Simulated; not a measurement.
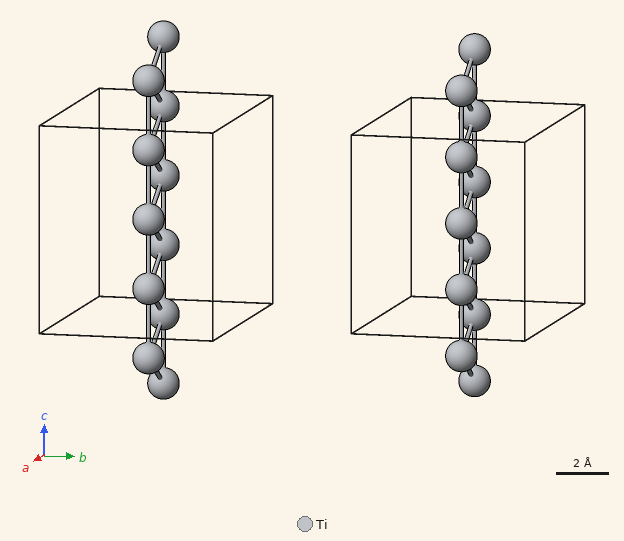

Two geometries of a wire of composition Ti, drawn at one scale. One is the start of a relaxation, the other its converged end. Style: ball-and-stick. Shown: the 3 repeat of the cell, with the vacuum cut short, slightly off an axis.

All numbers below come from DFT PBE, scalar-relativistic, plane waves, PAW. Set-up: plane-wave cutoff 420 eV; k-point mesh 1 × 1 × 23; occupations gaussian; smearing width 0.05 eV; collinear spin; cell relaxed at fixed a, b, alpha, beta, gamma; force threshold 0.01 eV/Å; at most 45 steps.

Which one is relaxed?

The right one is the relaxed one. Case: strip chain of atoms. The largest moves relative to the structure's centre, 0.14 Å, are those of Ti atoms. Along the periodic axis the drawn cell goes c 8.238 → 7.876 Å (−4.4 %). Near-neighbour distances that change, for instance: Ti–Ti 2.706 → 2.438 Å, Ti–Ti 2.746 → 2.625 Å. Bond angles that change, for instance: Ti–Ti–Ti 61.0° → 65.1°, Ti–Ti–Ti 59.5° → 57.4°, Ti–Ti–Ti 120.5° → 122.6°. The energy falls by 0.379 eV per cell of the calculation in 5 accepted moves (6 points after the start). Largest force component: 1.8 eV/Å at the start, 0.00039 eV/Å at the end. The SCF was repeated once at an unchanged geometry on a basis and grid sized afresh for the cell, which shifted the energy by 0.2 meV per cell of the calculation at most.

Limits of the set-up: the k-point mesh may be coarse for a cell with partly filled bands.

Cost: the PBE cell relaxation behind this (2 atoms in its input) took 50 s of wall time on 2 threads of Arm Neoverse V2, with a peak memory of 0.56 GiB. Launch command: `dft run input.yaml --threads 2 --pin off --max-ram 5120MiB --backend cpu --events-out ev --progress --plain --runs-dir out`. The host was shared, and the program was a development build.
